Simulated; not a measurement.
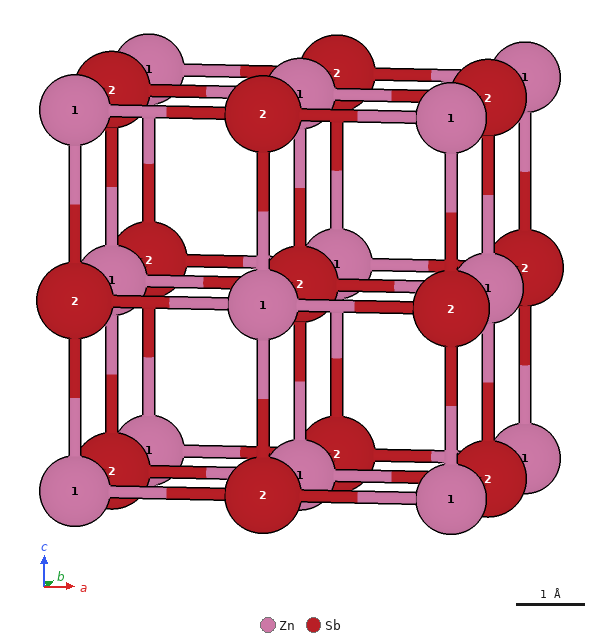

This is a symmetric starting cell of ZnSb (made from another compound by putting Zn in place of Mg). The picture is a ball-and-stick view of the conventional cell (4 times the calculation's cell), seen slightly off an axis. Lengths and directions refer to the drawn axes.

Method: DFT PBE, scalar-relativistic, plane waves, PAW. (plane-wave cutoff 420 eV; k-point mesh 14 × 14 × 14; occupations gaussian; smearing width 0.1 eV; no spin polarisation)

Now this is done to it. All lengths are scaled by −2.3 % (volume −6.7 %), the atoms keeping their fractional coordinates. No relaxation follows. The starting cell wasn't computed here and needn't be at equilibrium, so pressure and forces aren't due to the change alone.

The input:
```yaml
crystal:
  lattice:
    - [0.0, 2.7891425231, 2.7891425231]
    - [2.7891425231, 0.0, 2.7891425231]
    - [2.7891425231, 2.7891425231, 0.0]
  atoms:
    - { symbol: Zn, position: [0.0, 0.0, 0.0] }
    - { symbol: Sb, position: [0.5, 0.5, 0.5] }
basis:
  ecutwfc: 420
kpoints:
  mp_grid: { grid: [14, 14, 14] }
hamiltonian:
  xc: pbe
scf:
  occupations: { method: gaussian, width: 0.1 }
output:
  forces: true
  stress: true
  eigenvalues: true
```

Run as
```bash
dft run input.yaml --threads 1 --pin off --max-ram 1331MiB --backend cpu --events-out ev --progress --plain --runs-dir out
```

Question: What is the effect?

Answer: The pressure is 3.2 GPa (not all of it need come from the change, since the unchanged cell can be under pressure at this level too). All forces vanish by symmetry. Among the bonded contacts that change: Sb–Zn 2.855 → 2.789 Å. The space group stays Fm-3m (No. 225).

The changed structure in the same view:

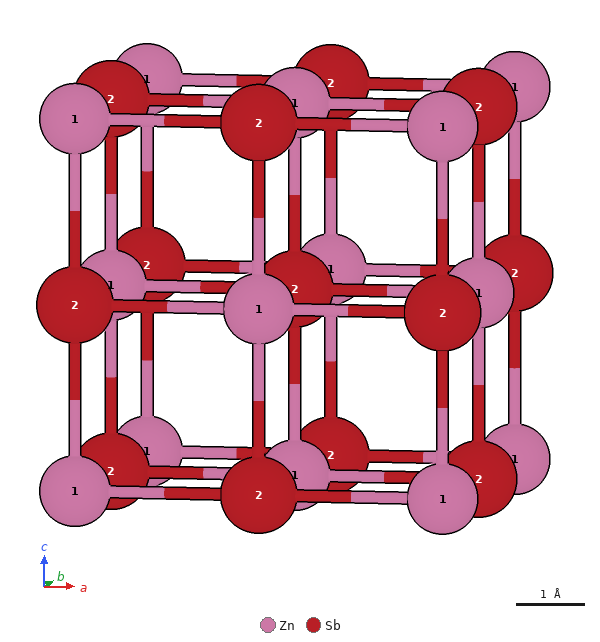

Timing: the PBE single point behind this (2 atoms in its input) took 8.9 s of wall time on one thread (processor not recorded). The program was a development build.
